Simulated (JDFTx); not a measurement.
## WN2: single-point calculation at one volume of an equation of state

WN2 (P-6m2, 3 atoms in the cell), computed with Kohn-Sham DFT of a periodic cell, PBEsol, PseudoDojo-SR-PBEsol-0.4.1-standard, no spin polarisation (JDFTx 1.7.0 (patched build)).

The structure derives from a Materials Project entry. It belongs to a series of runs on one base structure; here: volume scaled by 1.04.

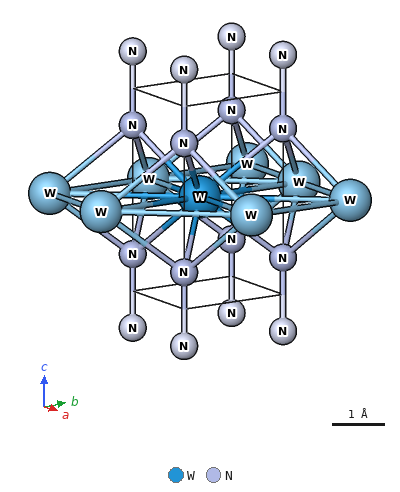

**Figure 1.** The input geometry (ball-and-stick view of the cell of the calculation, seen slightly off an axis; neighbours outside the cell are drawn fainter). An atom can appear more than once, as a periodic image.

Results in brief

| quantity | value |
| --- | --- |
| outcome | converged |
| space group (tolerance 0.01 Å) | P-6m2 (187) |
| electrons treated | 24 |
| free energy | −2422.9005 eV |
| gap on the k-point mesh | 1.43 eV |
| pressure | −18.61 GPa |
| largest force (length of the vector) | 0.275 eV/Å |
| hardware | 1 thread of Intel Xeon (Granite Rapids), 32 GiB of memory available, shared host |
| wall time | 67 s |
| peak memory | 0.19 GiB |

Notes

Spin–orbit coupling is left out, which matters for W. The cell is under a tension of 18.6 GPa at this level, so it is not at its volume of zero pressure.

Input
```
lattice \
    5.5837437830    -2.7918718914     0.0000000000 \
    0.0000000000     4.8356639641     0.0000000000 \
    0.0000000000     0.0000000000     7.4690385634
coords-type Lattice
ion W      0.6666666667     0.3333333333     0.5000000000 1
ion N      0.0000000000     0.0000000000     0.1817509600 1
ion N      0.0000000000     0.0000000000     0.8182490400 1

ion-species pseudo/W.upf
ion-species pseudo/N.upf
elec-cutoff 42 336
elec-ex-corr gga-PBEsol
kpoint-folding 10 10 7
elec-smearing Fermi 0.0018374661
elec-n-bands 18
electronic-SCF nIterations 100 energyDiffThreshold 1e-09
electronic-minimize nIterations 30 energyDiffThreshold 1e-7
forces-output-coords Cartesian

dump-name run.$VAR
dump End Ecomponents EigStats BandEigs Kpoints Forces Stress ElecDensity Dtot KEdensity
```

Command:
```bash
jdftx -c 1 -i WN2.in -o WN2.out
```

The program's output
```
*************** JDFTx 1.7.0 (patched build) ***************

Input parsed successfully to the following command list (including defaults):
[... the input with its defaults ...]

---------- Setting up symmetries ----------

Found 24 point-group symmetries of the bravais lattice
Found 12 space-group symmetries with basis
Applied RMS atom displacement 1.5197e-10 bohrs to make symmetries exact.

---------- Initializing the Grid ----------
R =
[      5.58374     -2.79187            0  ]
[            0      4.83566            0  ]
[            0            0      7.46904  ]
unit cell volume = 201.672
G =
[    1.12526   0.649671         -0  ]
[          0    1.29934          0  ]
[          0         -0   0.841231  ]
Minimum fftbox size, Smin = [  48  48  64  ]
Chosen fftbox size, S = [  48  48  64  ]

---------- Initializing tighter grid for wavefunction operations ----------
R =
[      5.58374     -2.79187            0  ]
[            0      4.83566            0  ]
[            0            0      7.46904  ]
unit cell volume = 201.672
G =
[    1.12526   0.649671         -0  ]
[          0    1.29934          0  ]
[          0         -0   0.841231  ]
Minimum fftbox size, Smin = [  36  36  44  ]
Chosen fftbox size, S = [  36  36  48  ]

---------- Exchange Correlation functional ----------
Initalized PBEsol GGA exchange.
Initalized PBEsol GGA correlation.

---------- Setting up pseudopotentials ----------
Width of ionic core gaussian charges (only for fluid interactions / plotting) set to 0

Reading pseudopotential file 'pseudo/W.upf':
  'W' pseudopotential, 'PBESOL' functional
  Generated using ONCVPSP code by D. R. Hamann
  14 valence electrons, 4 orbitals, 8 projectors, 1001 radial grid points, with lMax = 3
    5S    l: 0   occupation:  2.0   eigenvalue: -2.907164
    5P    l: 1   occupation:  6.0   eigenvalue: -1.588366
    5D    l: 2   occupation:  4.0   eigenvalue: -0.165815
    6S    l: 0   occupation:  2.0   eigenvalue: -0.211168
  Core radius for overlap checks: 2.00 bohrs.

Reading pseudopotential file 'pseudo/N.upf':
  'N' pseudopotential, 'PBESOL' functional
  Generated using ONCVPSP code by D. R. Hamann
  5 valence electrons, 2 orbitals, 4 projectors, 1001 radial grid points, with lMax = 1
    2S    l: 0   occupation:  2.0   eigenvalue: -0.678237
    2P    l: 1   occupation:  3.0   eigenvalue: -0.258576
  Core radius for overlap checks: 1.31 bohrs.

Initialized 2 species with 3 total atoms.

Folded 1 k-points by 10x10x7 to 700 k-points.

---------- Setting up k-points, bands, fillings ----------
Adding inversion symmetry to k-mesh for non-inversion-symmetric unit cell.
Reduced to 56 k-points under symmetry.
Computing the number of bands and number of electrons
Calculating initial fillings.
nElectrons:  24.000000   nBands: 18   nStates: 56

----- Setting up reduced wavefunction bases (one per k-point) -----
average nbasis = 2621.739 , ideal nbasis = 2621.889

---------- Setting up ewald sum ----------
Optimum gaussian width for ewald sums = 1.948073 bohr.
Real space sum over 1089 unit cells with max indices [  5  5  4  ]
Reciprocal space sum over 2535 terms with max indices [  6  6  7  ]

---------- Allocating electronic variables ----------
Initializing wave functions:  linear combination of atomic orbitals
W pseudo-atom occupations:   s ( 2 2 )  p ( 6 )  d ( 4 )
N pseudo-atom occupations:   s ( 2 )  p ( 3 )
	FillingsUpdate:  mu: +0.624880635  nElectrons: 24.000000
LCAOMinimize: Iter:   0  F: -88.7808620411622655  |grad|_K:  6.908e-03  alpha:  1.000e+00
	FillingsUpdate:  mu: +0.647155989  nElectrons: 24.000000
LCAOMinimize: Iter:   1  F: -88.9036755294008572  |grad|_K:  2.569e-03  alpha:  1.762e-01  linmin: -4.584e-01  cgtest:  9.232e-01
LCAOMinimize: Encountered beta<0, resetting CG.
[... 10 lines of inner loops ...]
LCAOMinimize: Iter:   6  F: -88.9220788208332777  |grad|_K:  1.927e-06  alpha:  6.896e-01  linmin: -2.329e-05  cgtest: -7.176e-04
	FillingsUpdate:  mu: +0.646514373  nElectrons: 24.000000
LCAOMinimize: Iter:   7  F: -88.9220788326911418  |grad|_K:  1.642e-07  alpha:  3.160e-01  linmin:  1.222e-04  cgtest: -1.126e-03
LCAOMinimize: Converged (|Delta F|<1.000000e-06 for 2 iters).

-------- Electronic minimization -----------
Will mix electronic density at each iteration.
	FillingsUpdate:  mu: +0.646514373  nElectrons: 24.000000
	FillingsUpdate:  mu: +0.631897323  nElectrons: 24.000000
SCF: Cycle:  0   F: -89.035071549440815   dF: -1.130e-01   |Residual|: 1.072e-01   |deigs|: 2.089e-02
	FillingsUpdate:  mu: +0.629651081  nElectrons: 24.000000
SCF: Cycle:  1   F: -89.039258720526703   dF: -4.187e-03   |Residual|: 5.377e-02   |deigs|: 5.061e-03
	FillingsUpdate:  mu: +0.627668452  nElectrons: 24.000000
SCF: Cycle:  2   F: -89.039743066531130   dF: -4.843e-04   |Residual|: 1.184e-02   |deigs|: 5.524e-03
	FillingsUpdate:  mu: +0.628076664  nElectrons: 24.000000
SCF: Cycle:  3   F: -89.039941922031559   dF: -1.989e-04   |Residual|: 4.645e-03   |deigs|: 1.484e-03
	FillingsUpdate:  mu: +0.628726000  nElectrons: 24.000000
SCF: Cycle:  4   F: -89.039948992992464   dF: -7.071e-06   |Residual|: 1.943e-03   |deigs|: 1.027e-03
	FillingsUpdate:  mu: +0.628678044  nElectrons: 24.000000
SCF: Cycle:  5   F: -89.039950821284918   dF: -1.828e-06   |Residual|: 4.757e-04   |deigs|: 3.085e-04
	FillingsUpdate:  mu: +0.628686670  nElectrons: 24.000000
SCF: Cycle:  6   F: -89.039951000434201   dF: -1.791e-07   |Residual|: 1.173e-04   |deigs|: 1.609e-04
	FillingsUpdate:  mu: +0.628701943  nElectrons: 24.000000
SCF: Cycle:  7   F: -89.039951061434408   dF: -6.100e-08   |Residual|: 5.017e-05   |deigs|: 1.477e-04
	FillingsUpdate:  mu: +0.628704193  nElectrons: 24.000000
SCF: Cycle:  8   F: -89.039951075201316   dF: -1.377e-08   |Residual|: 1.923e-05   |deigs|: 1.308e-04
	FillingsUpdate:  mu: +0.628701914  nElectrons: 24.000000
SCF: Cycle:  9   F: -89.039951080824494   dF: -5.623e-09   |Residual|: 7.485e-06   |deigs|: 1.825e-04
	FillingsUpdate:  mu: +0.628700978  nElectrons: 24.000000
SCF: Cycle: 10   F: -89.039951082145109   dF: -1.321e-09   |Residual|: 5.073e-06   |deigs|: 1.136e-04
	FillingsUpdate:  mu: +0.628700571  nElectrons: 24.000000
SCF: Cycle: 11   F: -89.039951082739904   dF: -5.948e-10   |Residual|: 1.581e-06   |deigs|: 2.586e-04
	FillingsUpdate:  mu: +0.628700846  nElectrons: 24.000000
SCF: Cycle: 12   F: -89.039951082871596   dF: -1.317e-10   |Residual|: 1.449e-06   |deigs|: 1.252e-04
SCF: Converged (|Delta E|<1.000000e-09 for 2 iters).

Setting wave functions to eigenvectors of Hamiltonian

# Stress tensor in Cartesian coordinates [Eh/a0^3]:
[  0.000598414  1.23752e-14            0  ]
[   1.2375e-14  0.000598414            0  ]
[            0            0  0.000700595  ]

# Ionic positions in lattice coordinates:
ion W   0.666666666677778   0.333333333322222   0.500000000000000 1
ion N   0.000000000011111  -0.000000000011111   0.181750960000000 1
ion N   0.000000000011111  -0.000000000011111   0.818249040000000 1

# Forces in Cartesian coordinates:
force W  -0.000000000000000   0.000000000000000   0.000000000000000 1
force N  -0.000000000000000  -0.000000000000000   0.005350862923864 1
force N   0.000000000000000  -0.000000000000000  -0.005350862923863 1

# Energy components:
   Eewald =      -74.5294546351398424
       EH =       13.6529397556527048
     Eloc =      -58.0988670922153432
      Enl =       10.6823176866544944
      Exc =      -22.4620961502051664
 Exc_core =        7.5117189001348503
       KE =       34.2034904538344477
-------------------------------------
     Etot =      -89.0399510812838457
       TS =        0.0000000015877521
-------------------------------------
        F =      -89.0399510828715961

IonicMinimize: Iter:   0  F: -89.039951082871596  |grad|_K:  2.522e-03
IonicMinimize: None of the convergence criteria satisfied after 0 iterations.

#--- Lowdin population analysis ---
# oxidation-state W +0.944
# oxidation-state N -0.411 -0.411

Dumping 'run.eigStats' ...
	eMin: -2.137363 at state 0 ( [ +0.000000 +0.000000 +0.000000 ] spin 0 )
	HOMO: +0.602923 at state 55 ( [ +0.300000 +0.300000 +0.428571 ] spin 0 )
	mu  : +0.628701
	LUMO: +0.655543 at state 55 ( [ +0.300000 +0.300000 +0.428571 ] spin 0 )
	eMax: +1.032203 at state 55 ( [ +0.300000 +0.300000 +0.428571 ] spin 0 )
	HOMO-LUMO gap: +0.052620
	Optical gap  : +0.052620 at state 55 ( [ +0.300000 +0.300000 +0.428571 ] spin 0 )
Done!
```

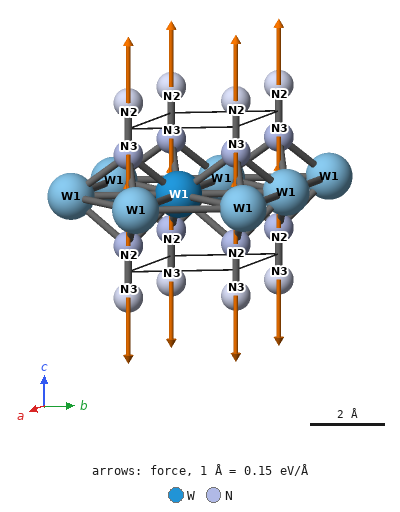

**Figure 2.** Forces on the atoms as orange arrows (ball-and-stick view of the cell of the calculation, seen slightly off an axis; neighbours outside the cell are drawn fainter; atoms are numbered from 1 in the order of the input). The largest act on N2, N3 (0.28 eV/Å). The geometry is not a stationary point of this energy.
